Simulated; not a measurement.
Structure data:

```cif
data_structure
_symmetry_space_group_name_H-M 'P 1'
_symmetry_Int_Tables_number 1
_cell_length_a 4.8312
_cell_length_b 4.8312
_cell_length_c 9.6955
_cell_angle_alpha 90.000
_cell_angle_beta 90.000
_cell_angle_gamma 120.000
_cell_volume 195.98
loop_
_atom_site_label
_atom_site_type_symbol
_atom_site_fract_x
_atom_site_fract_y
_atom_site_fract_z
_atom_site_occupancy
Bi1 Bi 0.33333 0.66667 0.16667 1
Te1 Te 0.00000 0.00000 0.00000 1
Bi2 Bi 0.00000 0.00000 0.50000 1
Te2 Te 0.66667 0.33333 0.33333 1
Bi3 Bi 0.66667 0.33333 0.83333 1
Te3 Te 0.33333 0.66667 0.66667 1
```

Interpret the file: composition, symmetry and coordination.

Answer. The material is BiTe. The structure has R-3m (No. 166) symmetry and a rhombohedral (trigonal R) lattice. The cell holds 6 atoms (3 Bi, 3 Te), Z = 3. The polyhedra are BiTe6 octahedra; they share corners and edges. Around each Bi lie six Te in a distorted octahedral arrangement at 3.22 Å. Each Te atom is coordinated by six Bi in a distorted octahedral arrangement at 3.22 Å. The bonds build a three-dimensional framework.

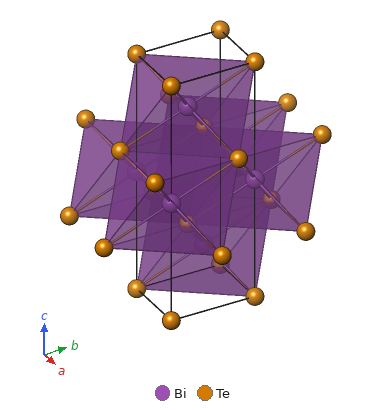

Polyhedral representation of a periodic structure, projected slightly off an axis. The lines enclose the conventional unit cell; boundary atoms appear with their images. Some neighbours outside the box are added. Colours: bismuth purple, tellurium orange.

Starting structure: a structure listed in the Materials Project. It was relaxed at fixed volume with the program, DFT PBE, scalar-relativistic, plane waves, PAW.

Timing: a run of the PBE fixed-volume relaxation behind this (2 atoms in its input) needed 28 s on one thread of Intel Xeon 6975P-C (Granite Rapids), with a peak memory of 0.58 GiB. Launch command: `dft run input.yaml --threads 1 --pin off --max-ram 2560MiB --backend cpu --events-out ev --progress --plain --runs-dir out`. The host was shared with other jobs. The program was a development build.
